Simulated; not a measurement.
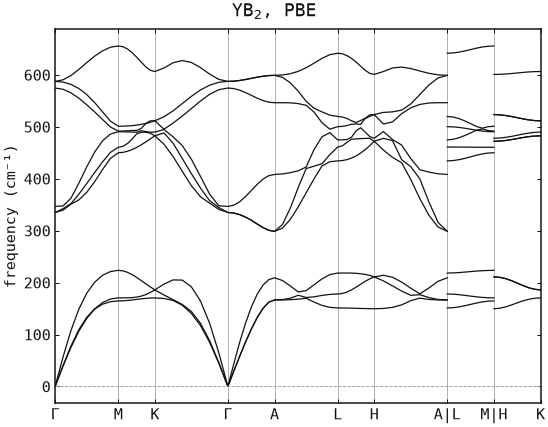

The figure shows the phonon dispersion along Γ–M–K–Γ–A–L–H–A|L–M|H–K for YB₂, space group P6/mmm (No. 191). Imaginary frequencies are drawn as negative.

Starting cell:
```
CELL_PARAMETERS angstrom
3.31437 0.00000 0.00000
-1.65719 2.87033 0.00000
0.00000 0.00000 3.89110
ATOMIC_POSITIONS crystal
Y 0.00000 0.00000 0.00000
B 0.33333 0.66667 0.50000
B 0.66667 0.33333 0.50000
```

Calculation: harmonic phonon frequencies at points of high symmetry, interpolated from the force constants of a q mesh with the long-range term in polar insulators, imaginary frequencies are negative; plane waves with PAW datasets, Γ-centred k mesh. Level: PBE, no spin polarisation.

| setting | value |
| --- | --- |
| wave cutoff | 420 eV |
| k mesh | 12×12×12 |
| occupations | Fermi–Dirac |
| smearing width | 0.15 eV |
| volume relative to the relaxed cell | 1.02 |
| phonon method | linear response |
| q mesh | 3×3×2 |

This calculation gives: highest frequency on the path 655.7 cm⁻¹ and lowest frequency at L 151.2 cm⁻¹.

Now the cell is compressed by 2.0 % in volume, to 12.10 Å³/atom. How do these quantities change?

The highest frequency on the path rises from 655.7 to 667.9 cm⁻¹ (+1.9 %) and the lowest frequency at L rises from 151.2 to 157.0 cm⁻¹ (+3.8 %). The shift of the highest frequency on the path amounts to a Grüneisen parameter of 0.93.

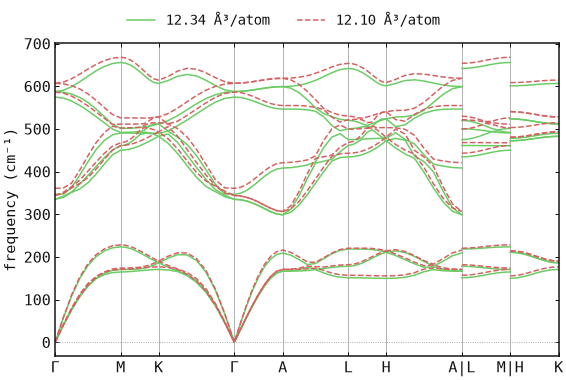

The two results together.

For both, limits of the calculation: levels loosely converged; metal sensitive to the k mesh.

Two timed runs behind this (PBE phonon) took 3.8 min of wall time each, on 2 threads of Intel Xeon Platinum 8259CL (Skylake/Cascade Lake). Launch command: `dft run input.yaml --threads 2 --pin off --max-ram 6144MiB --backend cpu --events-out ev --progress --plain --runs-dir out`. The hosts were shared, and the program was a development build.
